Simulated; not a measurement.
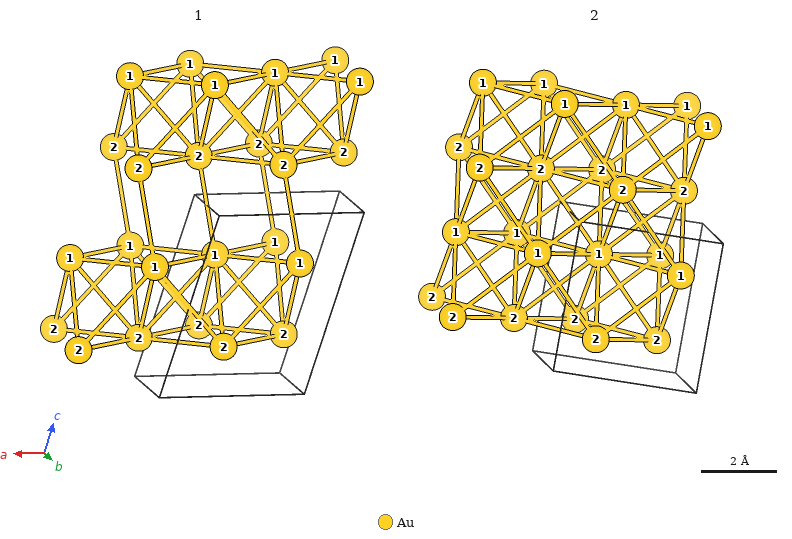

Two geometries of crystalline Au (set up in P-1) (coarse preliminary run), drawn at one scale. One is the start of a relaxation, the other its converged end. A ball-and-stick model of the larger cell on standard axes (2 times the calculation's cell), repeated 2 × 1 × 2 with one cell outlined, seen from a free direction.

Computed with DFT PBEsol, scalar-relativistic, plane waves, PAW. Settings: plane-wave cutoff 420 eV; k-point mesh 8 × 8 × 4; occupations gaussian; smearing width 0.1 eV; no spin polarisation; cell and atoms relaxed; force threshold 0.05 eV/Å; at most 80 steps.

Q: Which one is relaxed?

A: Structure 2 is the relaxed one. The energy falls by 163 meV per atom in 17 accepted moves (26 points after the start). Largest force component: 0.15 eV/Å at the start, 0.012 eV/Å at the end. Pressure: −8.32 GPa at the start and 0.02 GPa at the end. The line search rejected the trial steps at points 1, 7, 10, 13, 15, 21, 23 of the run, counted from 0. At 2 points the geometry stayed and the basis and grid were re-selected for the new cell (energy shift of 0.6 meV per atom at most each time). The largest moves relative to the cell, 0.34 Å, are those of Au1 and Au2. Au2 goes along [3 0 −1]. The volume changes by −12.6 %, with a 3.976 → 4.012 Å (+0.9 %), b 3.994 → 4.134 Å (+3.5 %), c 5.191 → 4.128 Å (−20.5 %), α 90.3° → 89.9°, β 108.5° → 90.0°, γ 89.9° → 86.1°. Some distances before and after: Au1–Au2 4.443 → 2.877 Å, Au1–Au2 (another image) 3.719 → 2.919 Å, Au1–Au2 (another image) 3.670 → 2.921 Å, Au1–Au2 (another image) 3.052 → 2.880 Å. Within 0.06 Å the space group is C2/m at the start and C2/m at the end; at a tighter tolerance it can be lower. Cost: 2.3 min on 1 thread of Intel(R) Xeon(R) Platinum 8375C CPU @ 2.90GHz (Ice Lake), on a shared host, peak memory 0.43 GiB.
